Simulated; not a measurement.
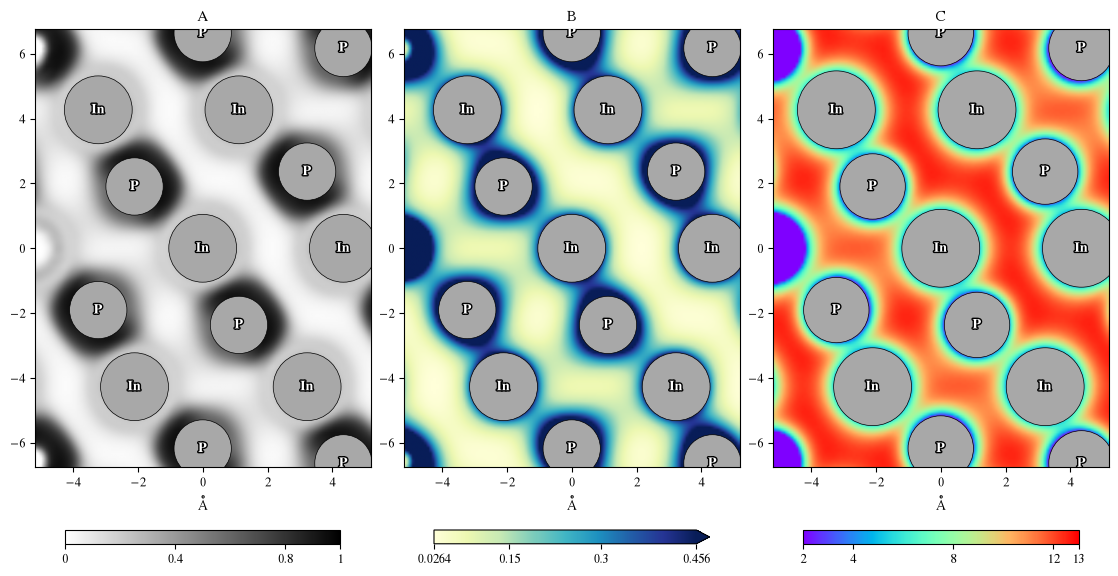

InP$_{3}$: 3 fields on the (110) plane of the conventional cell, with unlabelled colour scales. Grey discs cover the atomic cores.

Space group R-3m; computed pressure about 5 GPa in this cell.

These are results of an electronic-structure code, DFT PBE, scalar-relativistic, plane waves, PAW, not measurements.

Q: The panels show electron localisation function, electrostatic potential energy of an electron and valence pseudo-density in some order. Assign them.

A: Panel A: electron localisation function. Panel B: valence pseudo-density. Panel C: electrostatic potential energy of an electron (low next to the atoms, rising into the space between them). From the grid: In–P (2.62 Å): ρ is about 0.4 e/Å³ halfway; the ELF peaks at about 0.90 in the valence shell of P, 0.8 Å from its nucleus, and is about 0.55 at the midpoint. In–P (2.84 Å): ρ at the midpoint is about 0.27 e/Å³; the ELF peaks at about 0.90 in the valence shell of P, 0.8 Å from its nucleus, and drops to about 0.20 between the two atoms.

The run behind this (8 atoms in its input) took 60 s of wall time on 2 threads of Intel Xeon at 2.7 GHz, with a peak memory of 0.52 GiB. Launch command: `dft run input.yaml --threads 2 --pin off --max-ram 5120MiB --backend cpu --events-out ev --progress --plain --runs-dir out`. The host was shared, and the program was a development build.
